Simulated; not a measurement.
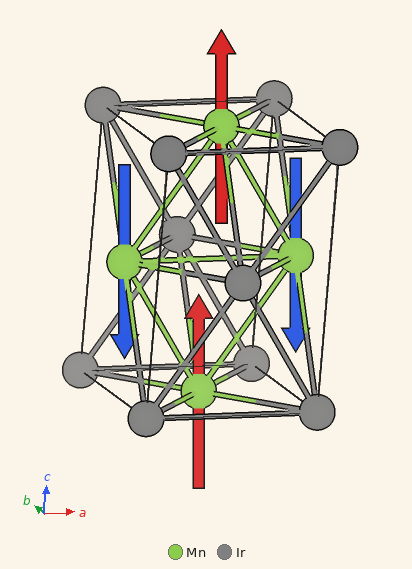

Shown here is a ball-and-stick view of the crystal, taken slightly off an axis. The parallelepiped is the simulation cell. Arrows are the site magnetic moments above 0.25 μB; longer means larger, and red and blue are up and down (without spin-orbit coupling the axis itself is arbitrary).

This is the state reached for MnIr. Method used: unnamed code, DFT PBEsol, scalar-relativistic, plane waves, PAW. It ran with a 420 eV plane-wave basis, a 12×8×8 k-point grid, Gaussian smearing of 0.15 eV, collinear spins.

**What order do the moments form, and how large are they?**

Antiferromagnetic (within this cell). Site moments: 1 Mn +2.2 μB and 1 Mn −2.2 μB. The net spin moment of the whole cell is 0.0 μB.

The starting point was a structure listed in the Materials Project. Earlier steps of the study, as a rule a relaxation of our own, may have changed the cell and positions, so they can lie some per cent off the listed ones. The program was used for an electronic-structure calculation on it.

At this level of theory the run's own cell isn't at rest (compressed, at 8 GPa), so its distances can differ from those at equilibrium, the more so the softer the solid, and its magnetic state may change on relaxation.

Time and hardware: the PBEsol single point behind this (4 atoms in its input) needed 5.3 min of wall time on 2 threads of Arm Neoverse V1, with a peak memory of 2.8 GiB. Launch command: `dft run input.yaml --threads 2 --pin off --max-ram 5120MiB --backend cpu --events-out ev --progress --plain --runs-dir out`. The host was shared with other jobs. The program was a development build.
